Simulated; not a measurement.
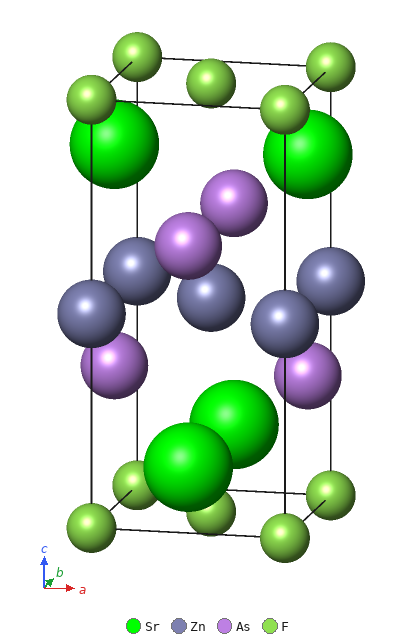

A spheres-only rendering, viewed slightly off an axis. The wireframe shows the conventional unit cell.

The lattice constants are a = 4.15 Å, b = 4.15 Å, c = 9.17 Å, α = 90.00°, β = 90.00°, γ = 90.00°.

**What is the chemical formula?**

SrZnAsF. The cell holds 2 Sr, 2 Zn, 2 As, 2 F, counting shared atoms by their share.

**Identify the space group.**

P4/nmm (No. 129), with Sr on 2c, Zn on 2b, As on 2c and F on 2a.

Origin of the cell: a structure listed in the Materials Project. Earlier steps of the study may have refined or changed the cell and positions. It was run through an electronic-structure code as a DFT input.

Time and hardware: a run of the PBE single point behind this (8 atoms in its input) needed 4.3 s of wall time on 4 threads of Arm Neoverse N1. The host was shared, so the time is rough. The program was a development build.
